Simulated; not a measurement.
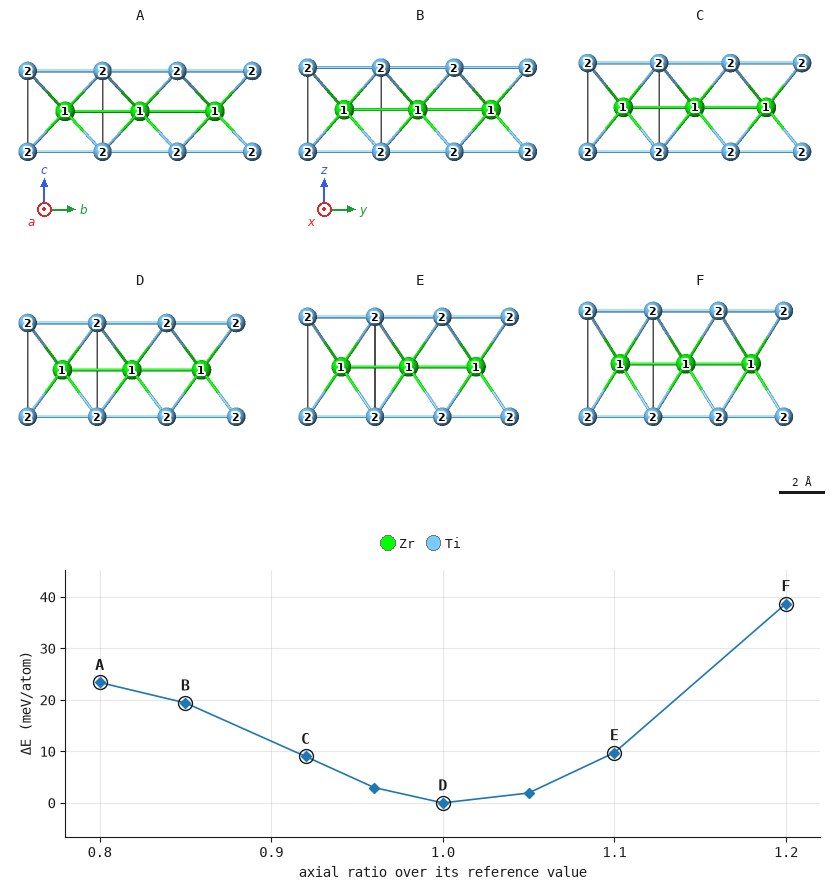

Energy scan for a crystal of ZrTi (P4/mmm), in which the ratio of the cell's length along z to its lengths across, counted as 1 for the reference, is changed at fixed volume (a c/a path), with the atoms kept at their fractional coordinates. x, y and z are the Cartesian axes of the input. The lettered frames are marked on the plot. The picture is a ball-and-stick view of the cell of the calculation, repeated 3 × 3 × 1 with one cell outlined, seen along the a axis.

All numbers below come from DFT PBEsol, scalar-relativistic, plane waves, PAW. (plane-wave cutoff 420 eV; k-point mesh 18 × 18 × 12; occupations gaussian; smearing width 0.15 eV; no spin polarisation). Energies (free energies at the smearing named) are counted from the cell as listed in its source, which wasn't relaxed.

Question: What does the scan show?

Answer: The lowest computed point lies at the relative ratio 1.00 (0.0 meV/atom). At the ends of the scan the energy is 23.4 meV/atom (0.80) and 38.7 meV/atom (1.20). The unrelaxed reference is under a pressure of −4.1 GPa. The distortion keeps the space group P4/mmm. At the relative ratio 0.80 the cell of the drawing goes a 3.112 → 3.352 Å, b 3.112 → 3.352 Å, c 4.198 → 3.618 Å.

The computed points:

```
axial ratio over its reference value  ΔE (meV/atom)
                                0.80           23.4
                                0.85           19.4
                                0.92            9.0
                                0.96            3.0
                                1.00            0.0
                                1.05            1.9
                                1.10            9.8
                                1.20           38.7
```

Timing: 8 of the runs behind this (PBEsol single point; inputs of 2 atoms) took 12 to 17 s of wall time each (median 13 s), on one thread (processor not recorded). The program was a development build.
